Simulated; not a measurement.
```xyz
4
Lattice="3.6555 0.0000 0.0000 -1.8278 3.1658 0.0000 0.0000 0.0000 11.7796" Properties=species:S:1:pos:R:3 pbc="T T T"
Gd    0.0000    0.0000    0.0000
Gd    0.0000    0.0000    5.8898
Gd    0.0000    2.1105    2.9223
Gd    1.8278    1.0552    8.8573
```

Space group P-3m1; a cell that goes back to a database of computed crystals (as listed there, or changed since), not necessarily the ambient phase.

These are results of an electronic-structure code, DFT, PBE, PAW with the program's default frozen-core files, fully relativistic files with spin-orbit coupling, not measurements.

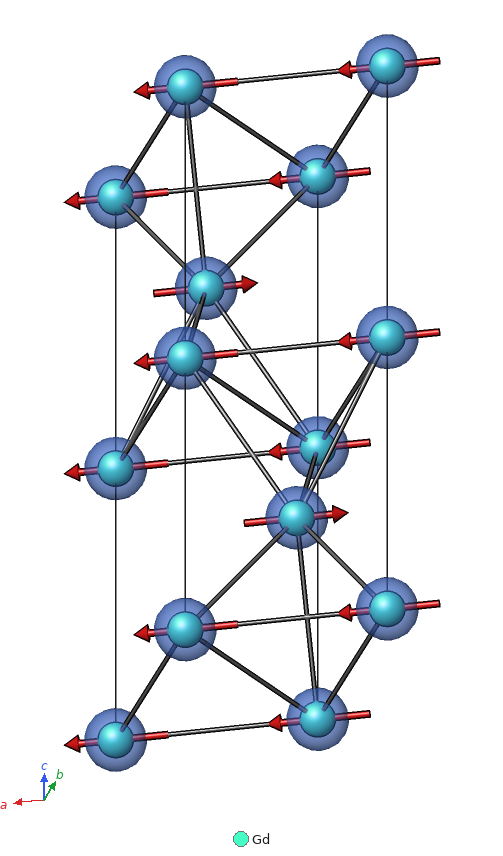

Gd. Isosurface of the size of the magnetisation density at 3 e/Å³ (blue), with the spin moments of the magnetic sites as arrows; seen at an oblique angle.

How are the spin moments arranged, and how large are they?

Answer. Spin moments: Gd 6.7 μB. They are collinear, and cancel (antiferromagnetic), along [1 0 0] of the cell.

Time and hardware: the run behind this (4 atoms in its input) took 7.8 min of wall time on 2 threads of Arm Neoverse V2, with a peak memory of 2 GiB. The host was shared, and the program was a development build.
